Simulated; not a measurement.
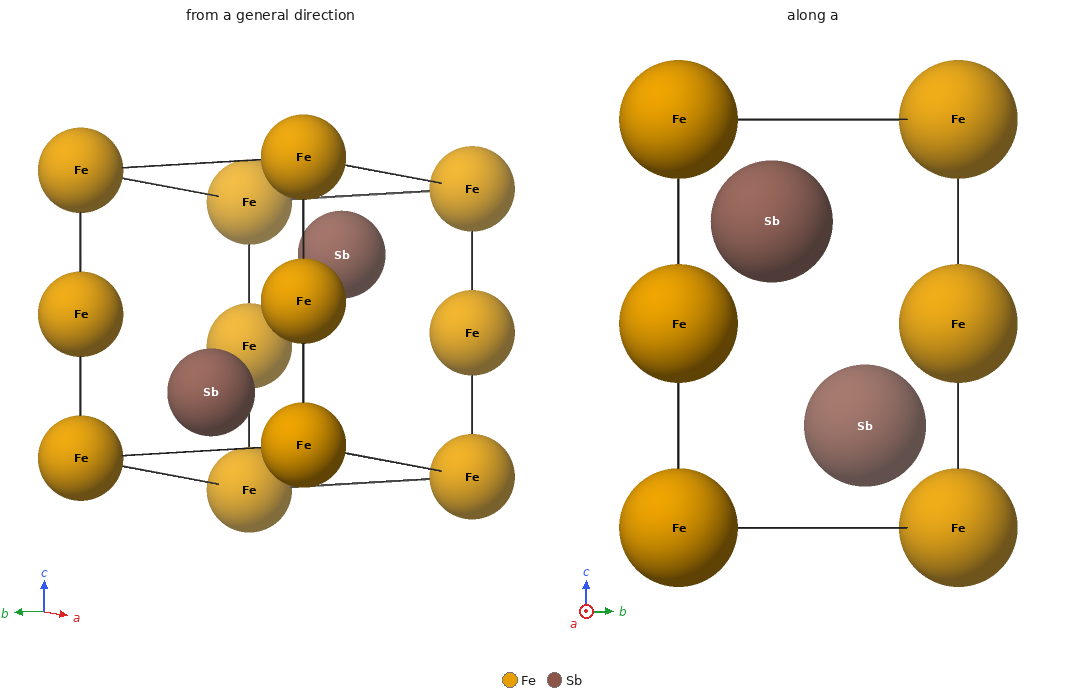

Drawn in the spheres-only manner and seen from a general direction and along the a axis. The wireframe shows the conventional unit cell.

**What is the chemical formula?**

FeSb. The cell holds 2 Fe, 2 Sb, counting shared atoms by their share.

**What lattice type does the structure have?**

Primitive hexagonal.

**State the space group and its number.**

P6_3/mmc (No. 194), with Fe on 2a and Sb on 2c.

**Which known structure type is this?**

Nickel arsenide (NiAs) type.

It goes back to a structure as deposited in the Crystallography Open Database. Earlier steps of the study may have refined or changed the cell and positions. It was set up as input for a calculation with the program.

Timing: the PBE single point behind this (4 atoms in its input) lasted 0.03 s of wall time on one thread (processor not recorded). The program was a development build.
